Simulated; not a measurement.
A periodic structure is given below.

```yaml
crystal:
  lattice:
    - [4.80003, 0.00000, 0.00000]
    - [0.00000, 4.80003, 0.00000]
    - [0.00000, 0.00000, 3.17549]
  atoms:
    - { symbol: Zn, position: [0.00000, 0.00000, 0.00000] }
    - { symbol: Zn, position: [0.50000, 0.50000, 0.50000] }
    - { symbol: F, position: [0.30438, 0.30438, 0.00000] }
    - { symbol: F, position: [0.19562, 0.80438, 0.50000] }
    - { symbol: F, position: [0.69562, 0.69562, 0.00000] }
    - { symbol: F, position: [0.80438, 0.19562, 0.50000] }
```

Question: Interpret the file: composition, symmetry and coordination.

Answer: The solid is ZnF2. It takes space group P4_2/mnm (No. 136) on a primitive tetragonal lattice. Prototype: rutile. The cell has 6 atoms, namely 2 Zn, 4 F. Around each Zn lie six F in a distorted octahedral arrangement at 2.07 Å. Around each F lie three Zn at 2.07 Å. The bonds build a three-dimensional framework.

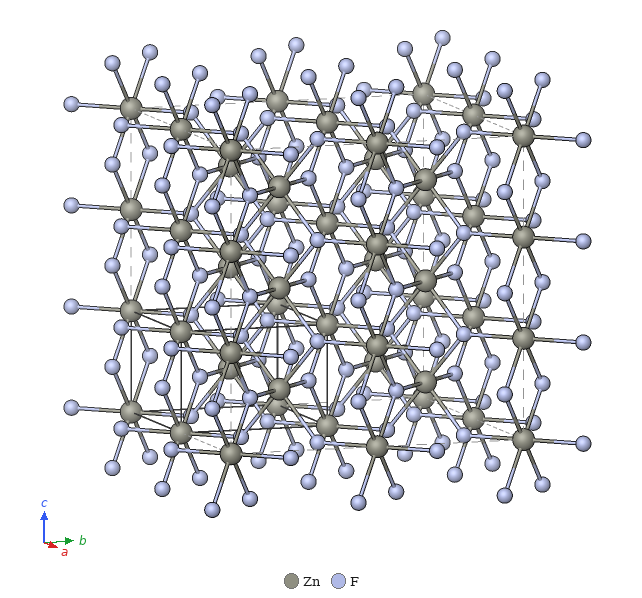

We look at a ball-and-stick model of the crystal slightly off an axis. One conventional unit cell is drawn solid; the view covers 2×2×3 cells. A few atoms beyond the faces are included.

The model was built from a structure as deposited in the Crystallography Open Database. Earlier steps of the study may have refined or changed the cell and positions. It was run through an electronic-structure code as a DFT input.

A run of the calculation behind this (6 atoms in its input, 2 SCF iterations) took 4 s (wall time) on one thread of Intel Xeon Platinum 8488C (Sapphire Rapids). Command: `dft run input.yaml --threads 1 --pin off --max-ram 2560MiB --backend cpu --events-out ev --progress --plain --runs-dir out`. The host was shared, so the time is rough. The program was a development build.
